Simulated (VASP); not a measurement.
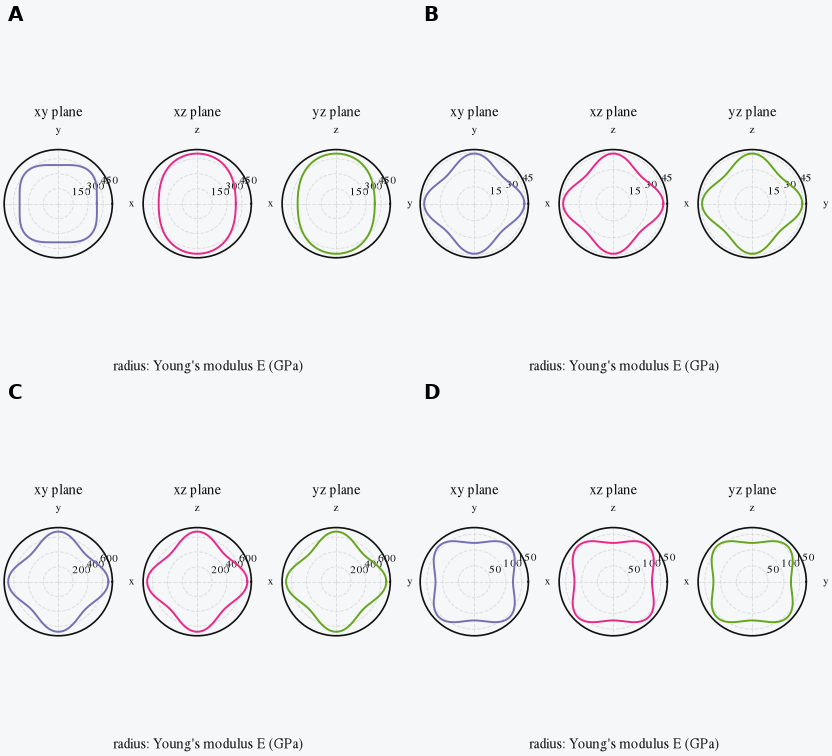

Each panel shows the Young's modulus as a function of direction in the xy, xz and yz planes for one of these solids: NaCl, Fm-3m (No. 225), 23.1 Å³/atom; NbC, Fm-3m (No. 225), 11.3 Å³/atom; Si, Fd-3m (No. 227), 20.4 Å³/atom; Si₂W, I4/mmm (No. 139), 13.6 Å³/atom.

Calculation (VASP 6.6.1): plane-wave DFT, no spin polarisation; elastic constants in Voigt order on the axes of the given cell. Level: PBE.

Match the panels to the solids.

A is Si₂W (E along x, y, z: 387, 387, 502 GPa); B is NaCl (E along x, y, z: 44.1, 44.1, 44.1 GPa); C is NbC (E along x, y, z: 673, 673, 673 GPa); D is Si (E along x, y, z: 122, 122, 122 GPa).

Timing: 4 timed runs behind this (inputs of 2 to 3 atoms) took 5.1 to 15 min of wall time each, on 1 to 4 MPI ranks of various Intel Xeon processors. The hosts were shared with other jobs.
